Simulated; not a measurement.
Read the following structure.

```
CELL_PARAMETERS angstrom
4.47176 0.00000 0.00000
0.00000 5.44364 0.00000
0.00000 0.00000 3.41103
ATOMIC_POSITIONS crystal
Fe 0.00000 0.00000 0.00000
Fe 0.50000 0.50000 0.50000
S 0.20676 0.37517 0.00000
S 0.79324 0.62483 0.00000
S 0.70676 0.12483 0.50000
S 0.29324 0.87517 0.50000
```

### Describe what this structure looks like.

The compound is FeS₂. The atoms follow space group Pnnm (No. 58); the Bravais lattice is primitive orthorhombic. Content of the cell: 2 Fe, 4 S (Z = 2). The coordination shell of Fe holds six S in a distorted octahedral arrangement at 2.24 to 2.26 Å. S bonds to three Fe and one S in a distorted tetrahedral arrangement (2.24 to 2.26 Å to Fe, 2.29 Å to S). The bonds build a three-dimensional framework.

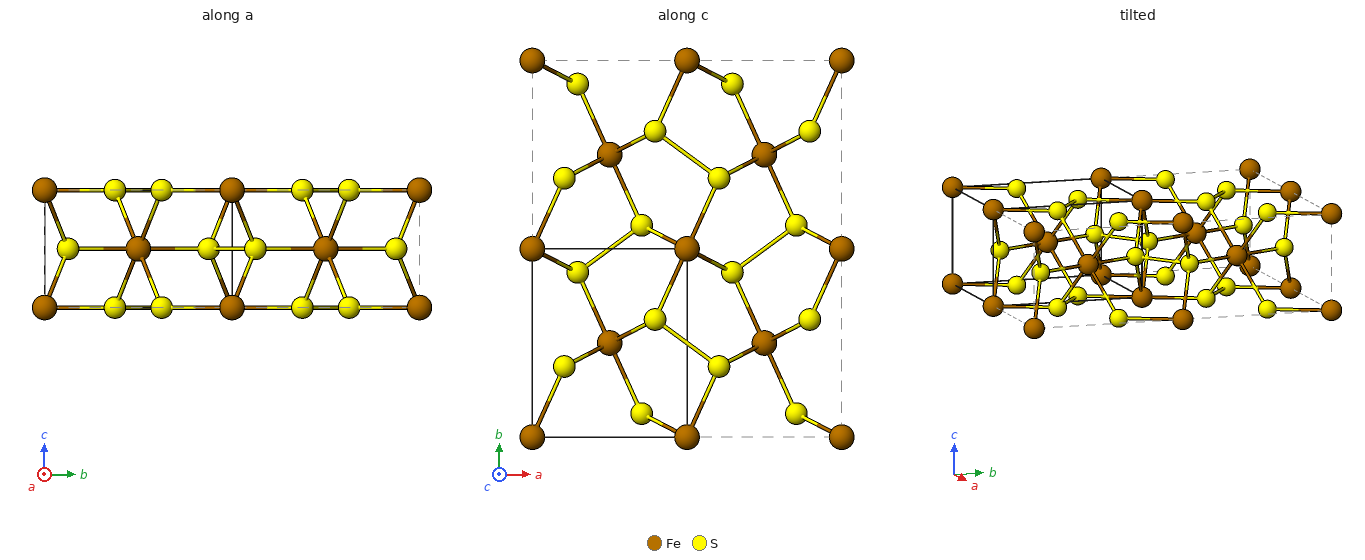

View along the a axis, along the c axis and slightly off an axis, drawn as a ball-and-stick model. The picture spans 2×2×1 cells, one conventional unit cell being drawn with solid lines.

The initial geometry was a structure based on an entry of the Crystallography Open Database. It was relaxed at fixed volume with DFT PBE, spin-orbit coupling, plane waves, PAW.

Time and hardware: the PBE fixed-volume relaxation with spin-orbit coupling behind this (6 atoms in its input) needed 2.5 min of wall time on 4 threads of Arm Neoverse V2, with a peak memory of 1.1 GiB. The host was shared, so the time is rough. The program was a development build.
